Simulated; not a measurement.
## Energy of Ir along a strain of the cell

System: Ir (C2/c, 2 atoms in the cell).
Method: DFT PBEsol, scalar-relativistic, plane waves, PAW, no spin polarisation.

The 5 runs differ only in the geometry, by a strain of the cell at fixed fractional positions. Against run 3, the strain is εxx = −0.05 η, εxz = η and εzz = −0.05 η. The structure derives from a Materials Project entry.

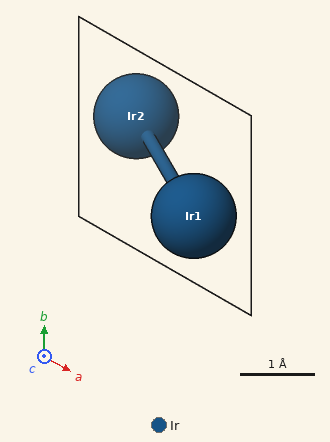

Figure 1. The structure of run 3 (ball-and-stick view of the cell of the calculation, along the c axis; atoms are numbered from 1 in the order of the input).

### Input of run 3
```yaml
crystal:
  lattice:
    - [2.7190554922, 0.0, 0.1273877498]
    - [-1.3595277461, 2.3547711306, -0.0636938749]
    - [0.2065116633, 0.0, 4.4079330487]
  atoms:
    - { symbol: Ir, position: [0.6666666667, 0.3333333333, 0.75] }
    - { symbol: Ir, position: [0.3333333333, 0.6666666667, 0.25] }
basis:
  ecutwfc: 420
kpoints:
  mp_grid: { grid: [24, 24, 14] }
hamiltonian:
  xc: pbesol
scf:
  occupations: { method: gaussian, width: 0.15 }
output:
  forces: true
  stress: true
  eigenvalues: true
```

Command:
```bash
dft run input.yaml --threads 1 --pin off --max-ram 2560MiB --backend cpu --events-out ev --progress --plain --runs-dir out
```

Lattice vectors (Å) and fractional positions of run 3:
```
   2.719055    0.000000    0.127388
  -1.359528    2.354771   -0.063694
   0.206512    0.000000    4.407933
Ir  0.666667  0.333333  0.750000
Ir  0.333333  0.666667  0.250000
```

Run 4 differs from it as follows:
```diff
-    - [2.7190554922, 0.0, 0.1273877498]
-    - [-1.3595277461, 2.3547711306, -0.0636938749]
-    - [0.2065116633, 0.0, 4.4079330487]
+    - [2.7190554922, 0.0, 0.1529468714]
+    - [-1.3595277461, 2.3547711306, -0.0764734357]
+    - [0.247946234, 0.0, 4.4079330487]
```

### Results, with one run withheld

| run | strain parameter η (%) | free energy per atom, from the lowest run given (meV) | pressure (GPa) |
| --- | --- | --- | --- |
| 1 | −12.2118 | 102.05 | 6.55 |
| 2 | −2.8162 | 0.00 | 0.51 |
| 3 | 0.0000 | 34.52 | 2.58 |
| 4 | 0.9421 | ? | ? |
| 5 | 1.8791 | 75.31 | 4.99 |

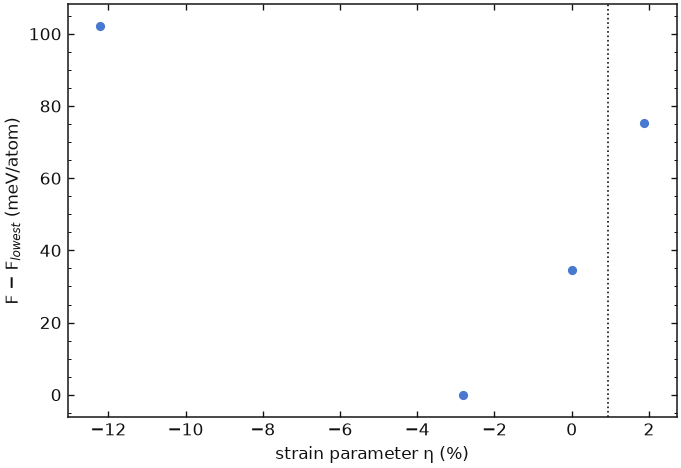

Figure 2. Free energy per atom of the runs given; the dotted line marks run 4.

Fit the runs given and predict run 4.

A quadratic polynomial in the coordinate, fitted to the 4 runs given, misses them by at most 0.35 meV per atom. With x = η + 3.2872, it reads F = −3.0901 + 5.2688 x + 1.9106 x² (meV per atom). At run 4 it gives 53.37 meV per atom, and the run itself gives 52.99. The fit has its minimum at η = −4.6660 %.

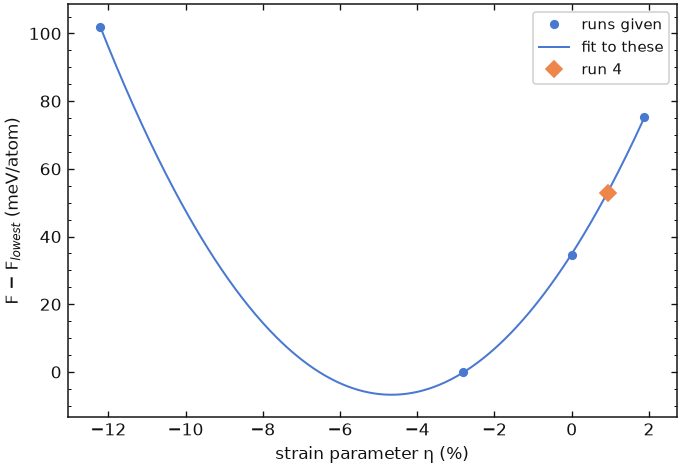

Figure 3. The fit and the withheld run.

### Output, shortened to warnings, some set-up lines, iterations and results (run 4)
```
Basis set: ecut = 420 eV, 553 PW (Γ), exchange–correlation on 40×40×60 points (8 copies of the dense FFT grid, shifted against one another)
Symmetry: 4 space group operations
k-points: 2114 of 8064
Initial density: superposition of atomic densities (neutral atoms: chi_scale 0, normalization atom), corrected by the library's trained network
[...]
SCF iter   1: F=—  HF=-23597.807733 eV  |F-HF|=—  |Δ(HF+E_count)|=         —  Δρ=1.19e-2  dr2=1.92e-2  ethr=1.77e-3  ⟨swp⟩=4.5  Hψ=167522  notcnv=0
SCF iter   2: F=—  HF=-23597.805948 eV  |F-HF|=—  |Δ(HF+E_count)|=   1.78e-3  Δρ=6.48e-3  dr2=5.77e-3  ethr=5.65e-5  ⟨swp⟩=1.2  Hψ=64541  notcnv=0
SCF iter   3: F=—  HF=-23597.805081 eV  |F-HF|=—  |Δ(HF+E_count)|=   8.67e-4  Δρ=4.01e-4  dr2=2.09e-5  ethr=1.70e-5  ⟨swp⟩=2.0  Hψ=62269  notcnv=0
SCF iter   4: F=—  HF=-23597.805106 eV  |F-HF|=—  |Δ(HF+E_count)|=   2.44e-5  Δρ=1.19e-4  dr2=2.25e-6  ethr=6.15e-8  ⟨swp⟩=2.8  Hψ=84604  notcnv=0
SCF iter   5: F=-23597.805105 eV  HF=-23597.805105 eV  |F-HF|=1.14e-8  |Δ(HF+E_count)|=   7.14e-7  Δρ=1.37e-5  dr2=2.99e-8  ethr=6.63e-9  ⟨swp⟩=2.9  Hψ=81665  notcnv=0
SCF iter   6: F=-23597.805105 eV  HF=-23597.805105 eV  |F-HF|=1.64e-10  |Δ(HF+E_count)|=   2.12e-9  Δρ=2.01e-6  dr2=2.75e-10  ethr=8.80e-11  ⟨swp⟩=2.1  Hψ=147209  notcnv=0
SCF 1 converged in 6 iterations: F = -23597.805105 eV  dr2 = 2.75e-10
SCF converged after 6 iterations
Free energy (F): -23597.805105 eV
Harris-Foulkes:  -23597.805105 eV  (|F-HF|=1.64e-10)
Internal energy: -23597.776917 eV  (E = F + TS)
E sigma→0 (E₀):  -23597.791011 eV
Entropy (-TS):   -0.028188 eV (-14.094 meV/atom)
Fermi energy:    25.976432 eV
--- Per-component energies (eV) ---
  E_band       = -164.939296
  E_kinetic    = 1247.764375
  E_local      = -2125.999520  (includes V_loc(G=0)·N_el)
  E_nonlocal   = 151.866718
  E_hartree    = 815.295434
  E_xc         = -533.425095
  E_vxc        = -599.953049  (∫ρ·V_xc dr)
  E_paw        = -18177.611349  (= ΣΔE_a)
  E_vpaw       = -469.208742  (= ΣTr[D̂ρ^β])
  E_aug_tail   = 0.000115  (compensation charges beyond the density's cutoff)
  E_ewald      = -4976.198165
  E_core_change = 0.530570  (= ΣΔE_core)
  E_smearing   = -0.028188  (= −TS)
  E_closure    = 0.000000  (closes the sum)
  Σ components = -23597.805105   (vs F -23597.805105, Δ=0.00e0)
--- Forces (eV/Å), atoms counted from 1 ---
  atom   1  Ir     0.00000000    -0.32261034    -0.00000000
  atom   2  Ir     0.00000000     0.32261034     0.00000000
  max |Σ_I F_I| component: 0.00e0 eV/Å
--- Stress (GPa, compression-positive) ---
        3.048668       0.000000     -12.015768
        0.000000       0.239036       0.000000
      -12.015768       0.000000       7.741239
  P = ⅓ Tr σ = 3.6763 GPa (36.763 kbar)
```

Notes: Spin–orbit coupling is left out, which matters for Ir.

Timing: 5 timed runs behind this (PBEsol single point; inputs of 2 atoms) needed 36 to 40 s of wall time each (median 39 s), on one thread of Intel Xeon Platinum 8488C (Sapphire Rapids). The hosts were shared, and the program was a development build.
